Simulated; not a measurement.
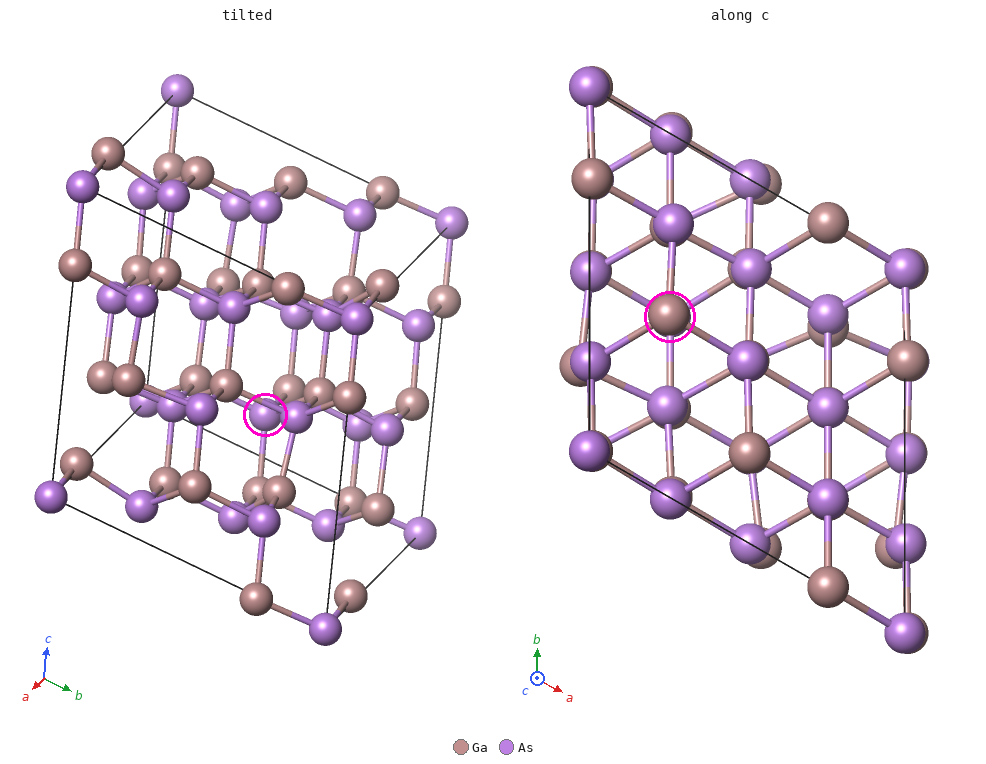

Drawn in the ball-and-stick manner and seen slightly off an axis and along the c axis. Atoms at the boundary of the simulation cell (the box) are drawn once for each face, edge or corner they touch.

Bond cut-offs: As–Ga up to 3.12 Å (cut-off distances).

The composition is Ga16As15.

Question: What is the topology of the bonding, in broad terms?

Answer: The bonds build a three-dimensional framework.

Question: Name the atom inside the ring and give its neighbours.

Answer: It is an arsenic atom, bonded to four Ga in a tetrahedral arrangement.

It goes back to a structure listed in the Materials Project, repeated into a supercell with a point defect put in. The atoms were relaxed in a fixed cell with the program, DFT PBE, scalar-relativistic, plane waves, PAW.

Time and hardware: the PBE relaxation behind this (31 atoms in its input) took 11 min (wall time) on 8 threads of Arm Neoverse V2, with a peak memory of 7.4 GiB. The host was shared, and the program was a development build.
